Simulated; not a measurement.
GaN: several calculations on one system

## 1. Relaxation

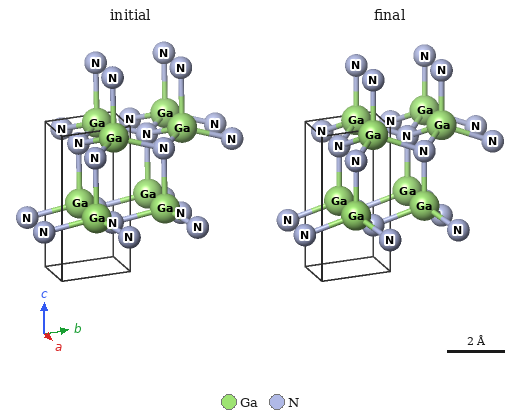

The structure of crystalline GaN (set up in P1) before (left) and after (right) a relaxation, at one scale.

The picture is a ball-and-stick view of the cell of the calculation, repeated 2 × 2 × 1 with one cell outlined, seen slightly off an axis.

Case: all N atoms moved 0.2 Å in one direction; relaxed back.

Level of theory: DFT PBE, scalar-relativistic, plane waves, PAW.

Input file:
```yaml
crystal:
  lattice:
    - [3.2184289164, 0.0, 0.0]
    - [-1.6092144582, 2.7872412019, 0.0]
    - [0.0, 0.0, 5.2430304702]
  atoms:
    - { symbol: Ga, position: [0.3397941909, 0.6748024812, 0.9806137755] }
    - { symbol: Ga, position: [0.6731275243, 0.3414691479, 0.4806137755] }
    - { symbol: "N", position: [0.3268724757, 0.6585308521, 0.3943862245] }
    - { symbol: "N", position: [0.6602058091, 0.3251975188, 0.8943862245] }
basis:
  ecutwfc: 420
kpoints:
  mp_grid: { grid: [12, 12, 4] }
hamiltonian:
  xc: pbe
scf:
  occupations: { method: gaussian, width: 0.05 }
output:
  forces: true
  stress: true
  eigenvalues: true
relax:
  adjacent_minimum: "off"
  f_tol: 0.01
  max_steps: 80
  cell: { stress_tol: 0.1 }
```

Command:
```bash
dft run input.yaml --threads 1 --pin off --max-ram 2560MiB --backend cpu --events-out ev --progress --plain --runs-dir out
```

**What changed between the two?**

The energy falls by 80.4 meV per atom in 3 accepted moves (5 points after the start). The largest force component goes from 1.2 to 0.00062 eV/Å. Pressure: 2.86 GPa at the start and 0.06 GPa at the end. The line search rejected the trial step at point 2 of the run, counted from 0. At 1 point the geometry stayed and the basis and grid were re-selected for the new cell (energy shift of less than 0.05 meV per atom at most each time). The largest moves, 0.10 Å, are those of Ga1, Ga2, N3 and N4. N3 goes along [1 1 −2]. Largest moves by element: N 0.10 Å, Ga 0.10 Å. The cell doesn't change. Near-neighbour distances that change, for instance: Ga1–N3 2.170 → 1.975 Å, Ga1–N4 1.868 → 1.967 Å, Ga2–N3 1.878 → 1.967 Å, Ga2–N3 (another image) 1.904 → 1.967 Å. Bond angles that change, for instance: N3–Ga2–N3 116.7° → 109.8°, Ga2–N3–Ga2 116.7° → 109.8°, Ga1–N4–Ga2 102.5° → 109.2°. Within 0.06 Å the space group is Cc at the start and P6_3mc at the end; at a tighter tolerance it can be lower. The run took 3.5 min on 1 thread of Oxide Virtual Turin-like Processor (Zen 5) (shared host), peak memory 0.63 GiB.

## 2. Relaxation

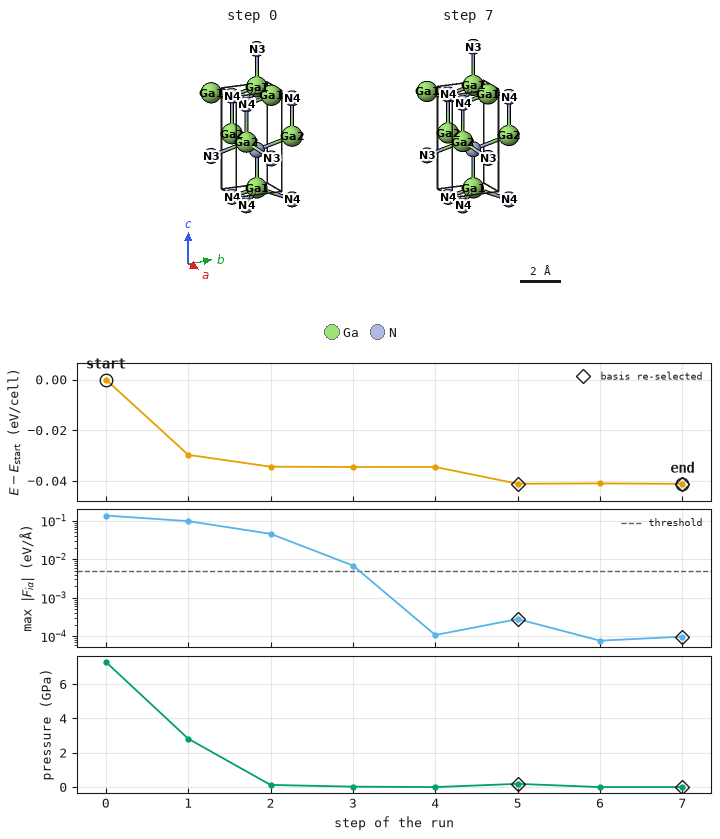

First and last geometry of a relaxation of a crystal of GaN (set up in P6_3mc), with the history of the run. The picture is a ball-and-stick view of the cell of the calculation, seen slightly off an axis.

Level of theory: DFT PBE, scalar-relativistic, plane waves, PAW.

Input
```yaml
crystal:
  lattice:
    - [3.1799996605, 0.0, 0.0]
    - [-1.5899998303, 2.75396049, 0.0]
    - [0.0, 0.0, 5.166]
  atoms:
    - { symbol: Ga, position: [0.3333333333, 0.6666666667, 0.0] }
    - { symbol: Ga, position: [0.6666666667, 0.3333333333, 0.5] }
    - { symbol: "N", position: [0.3333333333, 0.6666666667, 0.375] }
    - { symbol: "N", position: [0.6666666667, 0.3333333333, 0.875] }
basis:
  ecutwfc: 420
kpoints:
  mp_grid: { grid: [12, 12, 6] }
hamiltonian:
  xc: pbe
scf:
  occupations: { method: gaussian, width: 0.02 }
output:
  forces: true
  stress: true
  eigenvalues: true
relax:
  adjacent_minimum: "off"
  f_tol: 0.005
  max_steps: 80
  cell: { stress_tol: 0.05 }
```

Run as
```bash
dft run input.yaml --threads 1 --pin off --max-ram 2560MiB --backend cpu --events-out ev --progress --plain --runs-dir out
```

### Did the run converge, and what did it change?

It converged. The largest moves relative to the cell, 0.005 Å, are those of Ga1, Ga2, N3 and N4. Ga1 goes along −c. Largest moves by element: Ga 0.005 Å, N 0.005 Å. The drawn cell changes as follows: a = b 3.180 → 3.218 Å (+1.2 %), c 5.166 → 5.243 Å (+1.5 %); the volume changes by +4.0 %. Some distances before and after: Ga1–N3 1.937 → 1.975 Å, Ga1–N4 1.946 → 1.967 Å. The space group stays P6_3mc (No. 186). Over 5 accepted moves (7 points after the start) the energy falls by 41.1 meV per cell of the calculation. Largest force component: 0.14 eV/Å at the start, under 0.0001 eV/Å at the end. The pressure goes from 7.30 to 0.00 GPa. At 2 points the geometry stayed and the basis and grid were re-selected for the new cell (energy shift of 6.6 meV per cell of the calculation at most each time). Cost: 74 s on 1 thread of Oxide Virtual Turin-like Processor (Zen 5), with other jobs on the host, peak memory 0.44 GiB.

```json
{"step": "0", "E − E(0), meV/atom": "0.00", "largest force component, eV/Å": "0.1370", "pressure, GPa": "7.30", "volume, Å³/atom": "11.310", "note": ""}
{"step": "1", "E − E(0), meV/atom": "-7.43", "largest force component, eV/Å": "0.0980", "pressure, GPa": "2.82", "volume, Å³/atom": "11.567", "note": ""}
{"step": "2", "E − E(0), meV/atom": "-8.60", "largest force component, eV/Å": "0.0458", "pressure, GPa": "0.13", "volume, Å³/atom": "11.737", "note": ""}
{"step": "3", "E − E(0), meV/atom": "-8.63", "largest force component, eV/Å": "0.0069", "pressure, GPa": "0.02", "volume, Å³/atom": "11.744", "note": ""}
{"step": "4", "E − E(0), meV/atom": "-8.62", "largest force component, eV/Å": "0.0001", "pressure, GPa": "0.00", "volume, Å³/atom": "11.746", "note": ""}
{"step": "5", "E − E(0), meV/atom": "-10.28", "largest force component, eV/Å": "0.0003", "pressure, GPa": "0.19", "volume, Å³/atom": "11.746", "note": "same geometry, new basis"}
{"step": "6", "E − E(0), meV/atom": "-10.25", "largest force component, eV/Å": "0.0001", "pressure, GPa": "0.00", "volume, Å³/atom": "11.758", "note": ""}
{"step": "7", "E − E(0), meV/atom": "-10.29", "largest force component, eV/Å": "0.0001", "pressure, GPa": "0.00", "volume, Å³/atom": "11.758", "note": "same geometry, new basis"}
```

## 3. Scan

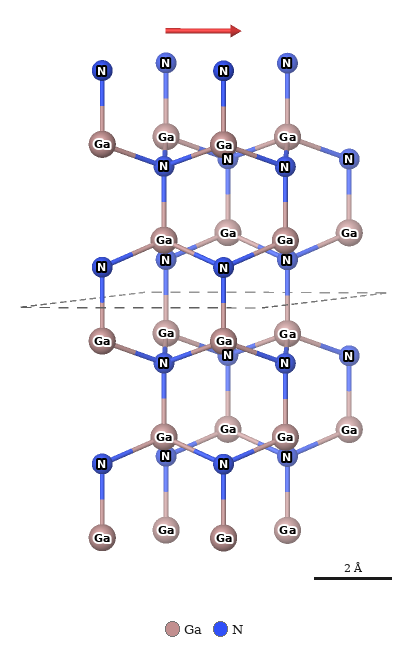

Energy scan for solid GaN (P6_3mc), in which the crystal above a cut along the (0 0 1) plane of the conventional cell (between a plane of Ga below and one of N above, 1.94 Å apart) is slid rigidly by fractions of an in-plane lattice vector 3.18 Å long (a generalised stacking fault). One cut stands in each cell, which starts 10.3 Å high; nothing is relaxed, and the dashed outline marks the cut, the arrow on top the direction of slip. The picture shows the perfect crystal around the cut (dashed). The picture is a ball-and-stick view of the layers on both sides of the cut, seen from the side, nearly along the cut plane.

Computed with DFT r2SCAN, scalar-relativistic, plane waves, PAW. (plane-wave cutoff 500 eV; k-point mesh 10 × 10 × 3; occupations gaussian; smearing width 0.05 eV; no spin polarisation). Energies (free energies at the smearing named) are counted from the cell as listed in its source, which wasn't relaxed.

```xyz
8
Lattice="-3.1800 0.0000 0.0000 -1.5900 -2.7540 0.0000 0.0000 0.0000 10.3320" Properties=species:S:1:pos:R:3 pbc="T T T"
Ga   -1.5900   -0.9180    0.0000
Ga   -1.5900   -0.9180    5.1660
Ga   -3.1800   -1.8360    2.5830
Ga   -3.1800   -1.8360    7.7490
N    -1.5900   -0.9180    1.9373
N    -1.5900   -0.9180    7.1033
N    -3.1800   -1.8360    4.5203
N    -3.1800   -1.8360    9.6863
```

> Give the energy at each point (the slip: 0.00, 0.10, 0.20, 0.30, 0.40, 0.50, 0.60, 0.70, 0.80, 0.90, 1.00).

```
slip (fraction of the lattice vector)  γ (mJ/m²)
                                 0.00          0
                                 0.10        176
                                 0.20        706
                                 0.30       1507
                                 0.40       2284
                                 0.50       2617
                                 0.60       2284
                                 0.70       1507
                                 0.80        706
                                 0.90        176
                                 1.00          0
```

Points that are alike by symmetry were computed once.

The curve starts and ends at zero, since a full lattice vector restores the crystal. Its highest computed point is 2617 mJ/m² at slip 0.50, which the unstable stacking-fault energy of this rigid path equals or slightly exceeds. No local minimum shows among the points, so there is no metastable fault on this line. The path is symmetric about half-way. Relaxation across the fault would lower the values.

As a plot (hollow markers are points alike by symmetry):

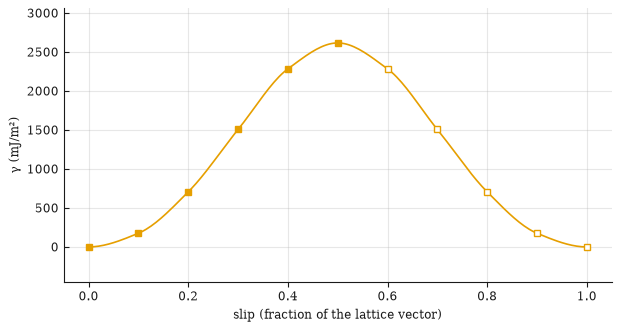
